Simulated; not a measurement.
Single-point calculation of Sr₃Ti₂O₇ (part 1 of 2)

System: Sr₃Ti₂O₇ (I4/mmm, 48 atoms in the cell).
Method: DFT PBE, scalar-relativistic, plane waves, PAW, no spin polarisation.

The structure derives from an entry of the Crystallography Open Database.

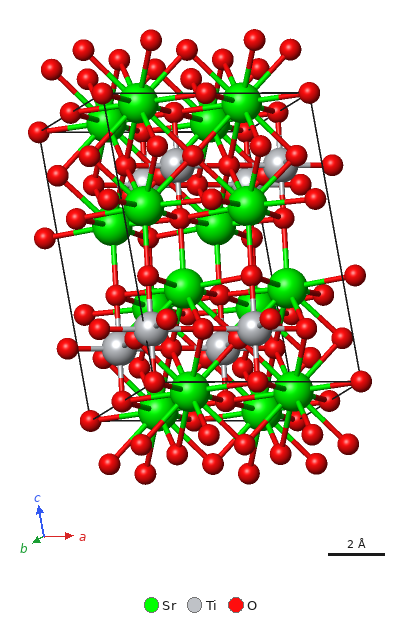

*The structure (ball-and-stick view of the cell of the calculation, seen at an oblique angle; bonded neighbours outside the cell are drawn too).*

### Summary

```tsv
quantity	value
outcome	converged
space group (tolerance 0.01 Å)	I4/mmm (139)
electrons treated	384
free energy	−78494.6517 eV
Fermi energy	10.404 eV
gap on the k-point mesh	2.05 eV
largest force (length of the vector)	1.063 eV/Å
hardware	4 threads of Arm Neoverse V2, 24 GiB of memory available, shared host
wall time	8.1 s (CPU time 30 s)
peak memory	2.1 GiB
```

### The input
```yaml
crystal:
  lattice:
    - [0.0, -7.798, 0.0]
    - [-7.798, 0.0, 0.0]
    - [1.9495, 1.9495, -10.199995]
  atoms:
    - { symbol: Sr, position: [0.75, 0.75, 0.0] }
    - { symbol: Sr, position: [0.75, 0.25, 0.0] }
    - { symbol: Sr, position: [0.25, 0.75, 0.0] }
    - { symbol: Sr, position: [0.25, 0.25, 0.0] }
    - { symbol: Sr, position: [0.8425, 0.8425, 0.37] }
    - { symbol: Sr, position: [0.8425, 0.3425, 0.37] }
    - { symbol: Sr, position: [0.3425, 0.8425, 0.37] }
    - { symbol: Sr, position: [0.3425, 0.3425, 0.37] }
    - { symbol: Sr, position: [0.6575, 0.6575, 0.63] }
    - { symbol: Sr, position: [0.6575, 0.1575, 0.63] }
    - { symbol: Sr, position: [0.1575, 0.6575, 0.63] }
    - { symbol: Sr, position: [0.1575, 0.1575, 0.63] }
    - { symbol: Ti, position: [0.9525, 0.9525, 0.81] }
    - { symbol: Ti, position: [0.9525, 0.4525, 0.81] }
    - { symbol: Ti, position: [0.4525, 0.9525, 0.81] }
    - { symbol: Ti, position: [0.4525, 0.4525, 0.81] }
    - { symbol: Ti, position: [0.5475, 0.5475, 0.19] }
    - { symbol: Ti, position: [0.5475, 0.0475, 0.19] }
    - { symbol: Ti, position: [0.0475, 0.5475, 0.19] }
    - { symbol: Ti, position: [0.0475, 0.0475, 0.19] }
    - { symbol: O, position: [0.0, 0.0, 0.0] }
    - { symbol: O, position: [0.0, 0.5, 0.0] }
    - { symbol: O, position: [0.5, 0.0, 0.0] }
    - { symbol: O, position: [0.5, 0.5, 0.0] }
    - { symbol: O, position: [0.905, 0.905, 0.62] }
    - { symbol: O, position: [0.905, 0.405, 0.62] }
    - { symbol: O, position: [0.405, 0.905, 0.62] }
    - { symbol: O, position: [0.405, 0.405, 0.62] }
    - { symbol: O, position: [0.595, 0.595, 0.38] }
    - { symbol: O, position: [0.595, 0.095, 0.38] }
    - { symbol: O, position: [0.095, 0.595, 0.38] }
    - { symbol: O, position: [0.095, 0.095, 0.38] }
    - { symbol: O, position: [0.7025, 0.9525, 0.81] }
    - { symbol: O, position: [0.7025, 0.4525, 0.81] }
    - { symbol: O, position: [0.2025, 0.9525, 0.81] }
    - { symbol: O, position: [0.2025, 0.4525, 0.81] }
    - { symbol: O, position: [0.9525, 0.7025, 0.81] }
    - { symbol: O, position: [0.9525, 0.2025, 0.81] }
    - { symbol: O, position: [0.4525, 0.7025, 0.81] }
    - { symbol: O, position: [0.4525, 0.2025, 0.81] }
    - { symbol: O, position: [0.7975, 0.5475, 0.19] }
    - { symbol: O, position: [0.7975, 0.0475, 0.19] }
    - { symbol: O, position: [0.2975, 0.5475, 0.19] }
    - { symbol: O, position: [0.2975, 0.0475, 0.19] }
    - { symbol: O, position: [0.5475, 0.7975, 0.19] }
    - { symbol: O, position: [0.5475, 0.2975, 0.19] }
    - { symbol: O, position: [0.0475, 0.7975, 0.19] }
    - { symbol: O, position: [0.0475, 0.2975, 0.19] }
basis:
  ecutwfc: 420
  fft_grid_basis: typed
kpoints:
  mp_grid: { grid: [2, 2, 1] }
hamiltonian:
  xc: pbe
  pseudopotentials: { kind: paw }
scf:
  occupations: { method: gaussian, width: 0.05 }
output:
  forces: true
  stress: false
  eigenvalues: true
  bader: false
  write_density: true
  volumetric_format: npy
```

Launched with:
```bash
dft run input.yaml --threads 4 --pin off --max-ram 10240MiB --backend cpu --events-out ev --progress --plain --runs-dir out
```

### The program's output
```
Engine: dft, aarch64-unknown-linux-gnu
Pseudopotentials: kind: paw
Pseudopotential: Sr, paw, valence charge 10, recommended cutoff 420 eV (normal), Sr.paw
Pseudopotential: Ti, paw, valence charge 12, recommended cutoff 420 eV (normal), Ti.paw
Pseudopotential: O, paw, valence charge 6, recommended cutoff 420 eV (normal), O.paw
Functional definition: PBE
  parameter kappa = 0.804
  parameter beta = 0.06672455060314922
  exchange = pbe_x(kappa = kappa, mu = beta*pi^2/3)
  correlation = pbe_c(beta = beta)
Crystal: 48 atoms, lattice volume = 620.249 Å³
Basis set: ecut = 420 eV, 12085 PW (Γ), exchange–correlation on 108×108×144 points (8 copies of the dense FFT grid, shifted against one another)
Bands: 240, of which v1, the nominal top of the filled ones, is band 192 counted from 1 (191 counted from 0)
Symmetry: 16 space group operations
Space group: I4/mmm (ITA 139), of the structure as read, at distance tolerance 8.5e-5 Å
k-points: 3 of 4
Non-local potential: Sr, projectors of the file, l = 0: 3, l = 1: 2, l = 2: 2
Non-local potential: Ti, projectors of the file, l = 0: 3, l = 1: 2, l = 2: 3, l = 3: 1
Non-local potential: O, projectors of the file, l = 0: 2, l = 1: 2, l = 2: 1
PAW form: soft (Blöchl's): semilocal exchange-correlation on the pseudo side does not see the compensation charge
PAW one-centre angular grid: Sr, 110 points (default); XC on 64 Gauss nodes
PAW one-centre angular grid: Ti, 590 points (default); XC on 64 Gauss nodes
PAW one-centre angular grid: O, 110 points (default); XC on 64 Gauss nodes
Initial density: superposition of atomic densities (neutral atoms: chi_scale 0, normalization atom), corrected by the library's trained network
Initial wavefunctions: pseudopotential atomic-orbital guess
Functional: x = pbe(κ = 0.804, μ = 0.2195149727645171), c = pbe(β = 0.06672455060314922)
SCF iter   1: F=—  HF=-78494.640729 eV  |F-HF|=—  |Δ(HF+E_count)|=         —  Δρ=1.46e-3  dr2=5.72e-3  ethr=1.77e-3  ⟨swp⟩=7.0  Hψ=3266  notcnv=0  defer=37
preconditioner: auto → Resta (q_TF=auto, 2.519 Å⁻¹)  ε∞=5.1  [insulator: Δε(μ)=2.059 eV  Ē_g=12.738 eV  σ=0.050 eV  W_gap=1.00  n_scr=162 (ndim 8)  ℏωp=25.7 eV  f_vac=0.016  D(μ)=0.00/eV (n_scr^D=0)  ε∞_Penn≈5.1]
SCF iter   2: F=—  HF=-78494.649701 eV  |F-HF|=—  |Δ(HF+E_count)|=   8.97e-3  Δρ=7.21e-4  dr2=1.36e-3  ethr=1.49e-6  ⟨swp⟩=3.3  Hψ=1664  notcnv=0  defer=62
SCF iter   3: F=—  HF=-78494.651226 eV  |F-HF|=—  |Δ(HF+E_count)|=   1.53e-3  Δρ=2.75e-4  dr2=2.64e-4  ethr=3.54e-7  ⟨swp⟩=2.0  Hψ=958  notcnv=0  defer=8
automatic band count: iteration 3 solves 222 bands in place of 240: the levels show a gap, and the empty bands left out lie too high to hold charge; the band table lists the bands solved (type scf.n_extra_bands for more)
SCF iter   4: F=—  HF=-78494.651495 eV  |F-HF|=—  |Δ(HF+E_count)|=   2.69e-4  Δρ=1.11e-4  dr2=6.84e-5  ethr=6.87e-8  ⟨swp⟩=2.3  Hψ=1044  notcnv=0  defer=8
SCF iter   5: F=—  HF=-78494.651690 eV  |F-HF|=—  |Δ(HF+E_count)|=   1.95e-4  Δρ=4.37e-5  dr2=1.47e-5  ethr=1.78e-8  ⟨swp⟩=2.3  Hψ=1118  notcnv=0  defer=8
SCF iter   6: F=—  HF=-78494.651702 eV  |F-HF|=—  |Δ(HF+E_count)|=   1.17e-5  Δρ=4.17e-5  dr2=1.16e-5  ethr=3.82e-9  ⟨swp⟩=2.0  Hψ=1043  notcnv=0  defer=8
SCF iter   7: F=—  HF=-78494.651701 eV  |F-HF|=—  |Δ(HF+E_count)|=   7.15e-7  Δρ=7.64e-6  dr2=3.99e-7  ethr=3.02e-9  ⟨swp⟩=2.0  Hψ=1012  notcnv=0  defer=8
SCF iter   8: F=—  HF=-78494.651702 eV  |F-HF|=—  |Δ(HF+E_count)|=   6.37e-7  Δρ=3.89e-6  dr2=1.17e-7  ethr=2.60e-11  ⟨swp⟩=11.7  Hψ=2868  notcnv=0
SCF iter   9: F=-78494.651702 eV  HF=-78494.651702 eV  |F-HF|=6.02e-8  |Δ(HF+E_count)|=   6.23e-8  Δρ=3.52e-6  dr2=7.78e-8  ethr=2.60e-11  ⟨swp⟩=4.0  Hψ=2051  notcnv=0
SCF 1 converged in 9 iterations: F = -78494.651702 eV  dr2 = 7.78e-8
  greatest PAW one-centre occupation: 0.999 electrons in one spin orbital (limit 2), on the Ti atom at site 15 (counted from 0), in its partial waves of l = 0
```

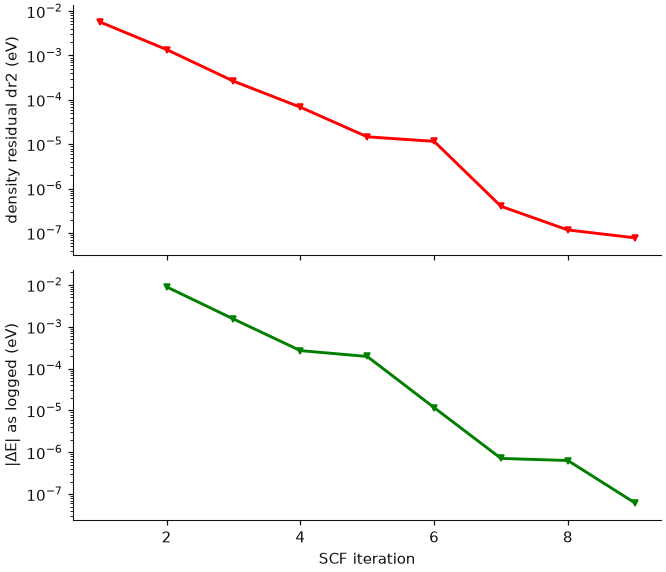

*Convergence of the self-consistent field: density residual dr2 and size of the energy change against the SCF iteration.*

The residual falls at every step.

```
SCF converged after 9 iterations
Free energy (F): -78494.651702 eV
Harris-Foulkes:  -78494.651702 eV  (|F-HF|=6.02e-8)
Internal energy: -78494.651702 eV  (E = F + TS)
E sigma→0 (E₀):  -78494.651702 eV
Fermi energy:    10.404175 eV
--- Per-component energies (eV) ---
  E_band       = -1961.526102
  E_kinetic    = 10085.925858
  E_local      = -26416.268764  (includes V_loc(G=0)·N_el)
  E_nonlocal   = 3784.261348
  E_hartree    = 9511.558404
  E_xc         = -4972.008862
  E_vxc        = -5618.467008  (∫ρ·V_xc dr)
  E_paw        = -45120.803674  (= ΣΔE_a)
  E_vpaw       = -2820.159882  (= ΣTr[D̂ρ^β])
  E_aug_tail   = 0.070287  (compensation charges beyond the density's cutoff)
  E_ewald      = -25367.386298
  E_smearing   = -0.000000  (= −TS)
  E_closure    = -0.000000  (closes the sum)
  Σ components = -78494.651702   (vs F -78494.651702, Δ=0.00e0)
--- Forces (eV/Å), atoms counted from 1 ---
  atom   1  Sr     0.00000000    -0.00000000     0.00000000
  atom   2  Sr     0.00000000    -0.00000000     0.00000000
  atom   3  Sr     0.00000000    -0.00000000     0.00000000
  atom   4  Sr     0.00000000    -0.00000000    -0.00000000
  atom   5  Sr     0.00287961     0.00287961     0.27882685
  atom   6  Sr     0.00287961     0.00287961     0.27882685
  atom   7  Sr     0.00287961     0.00287961     0.27882685
  atom   8  Sr     0.00287961     0.00287961     0.27882685
  atom   9  Sr    -0.00287961    -0.00287961    -0.27882685
  atom  10  Sr    -0.00287961    -0.00287961    -0.27882685
  atom  11  Sr    -0.00287961    -0.00287961    -0.27882685
  atom  12  Sr    -0.00287961    -0.00287961    -0.27882685
  atom  13  Ti    -0.00797887    -0.00797887     0.59164909
  atom  14  Ti    -0.00797887    -0.00797887     0.59164909
  atom  15  Ti    -0.00797887    -0.00797887     0.59164909
  atom  16  Ti    -0.00797887    -0.00797887     0.59164909
  atom  17  Ti     0.00797887     0.00797887    -0.59164909
  atom  18  Ti     0.00797887     0.00797887    -0.59164909
  atom  19  Ti     0.00797887     0.00797887    -0.59164909
  atom  20  Ti     0.00797887     0.00797887    -0.59164909
  atom  21  O     -0.00000000     0.00000000    -0.00000000
  atom  22  O     -0.00000000    -0.00000000     0.00000000
  atom  23  O     -0.00000000    -0.00000000    -0.00000000
  atom  24  O      0.00000000     0.00000000     0.00000000
  atom  25  O      0.01704139     0.01704139     1.06288120
  atom  26  O      0.01704139     0.01704139     1.06288120
  atom  27  O      0.01704139     0.01704139     1.06288120
  atom  28  O      0.01704139     0.01704139     1.06288120
  atom  29  O     -0.01704139    -0.01704139    -1.06288120
  atom  30  O     -0.01704139    -0.01704139    -1.06288120
  atom  31  O     -0.01704139    -0.01704139    -1.06288120
  atom  32  O     -0.01704139    -0.01704139    -1.06288120
  atom  33  O      0.00127048     0.00150824    -0.12030566
  atom  34  O      0.00127048     0.00150824    -0.12030566
  atom  35  O      0.00127048     0.00150824    -0.12030566
  atom  36  O      0.00127048     0.00150824    -0.12030566
  atom  37  O      0.00150824     0.00127048    -0.12030566
  atom  38  O      0.00150824     0.00127048    -0.12030566
  atom  39  O      0.00150824     0.00127048    -0.12030566
  atom  40  O      0.00150824     0.00127048    -0.12030566
  atom  41  O     -0.00127048    -0.00150824     0.12030566
  atom  42  O     -0.00127048    -0.00150824     0.12030566
  atom  43  O     -0.00127048    -0.00150824     0.12030566
  atom  44  O     -0.00127048    -0.00150824     0.12030566
  atom  45  O     -0.00150824    -0.00127048     0.12030566
  atom  46  O     -0.00150824    -0.00127048     0.12030566
  atom  47  O     -0.00150824    -0.00127048     0.12030566
  atom  48  O     -0.00150824    -0.00127048     0.12030566
  max |Σ_I F_I| component: 7.91e-16 eV/Å
--- Band table (eV) ---
```
